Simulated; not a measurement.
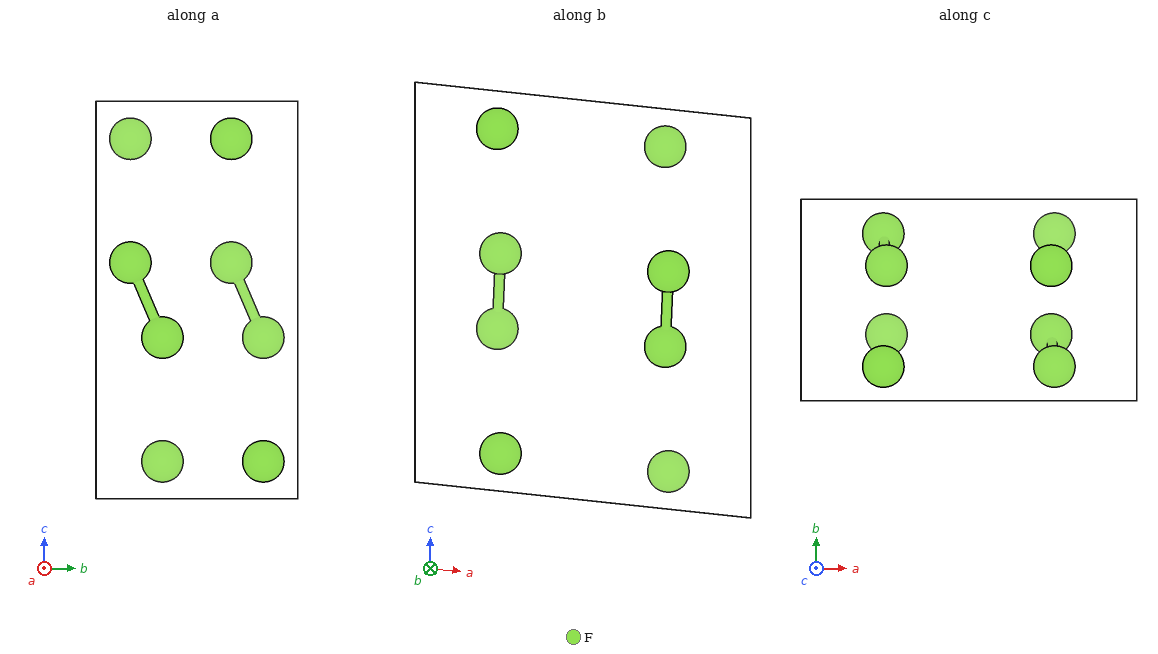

The figure gives a ball-and-stick picture of the atoms, viewed along the a axis, along the b axis and along the c axis. The frame is the conventional unit cell; atoms at its boundary are shown with their periodic copies.

Question: How many atoms does the box hold, once sharing is allowed for?

Answer: 8 (fluorine), counting shared atoms by their share.

Question: Lattice type?

Answer: Base-centred monoclinic.

Question: Name the space group.

Answer: C2/c (No. 15), with F on 8f.

Question: Give the coordination environment of F.

Answer: One F.

Question: What kind of network do the bonds form?

Answer: The bonds build separate F2 groups.

The structure was taken from a structure based on an entry of the Crystallography Open Database. It was relaxed at fixed volume with DFT PBEsol, scalar-relativistic, plane waves, PAW.

Timing: the PBEsol fixed-volume relaxation behind this (4 atoms in its input) took 41 s (wall time) on one thread of Arm Neoverse V2, with a peak memory of 0.35 GiB. The host was shared with other jobs. The program was a development build.
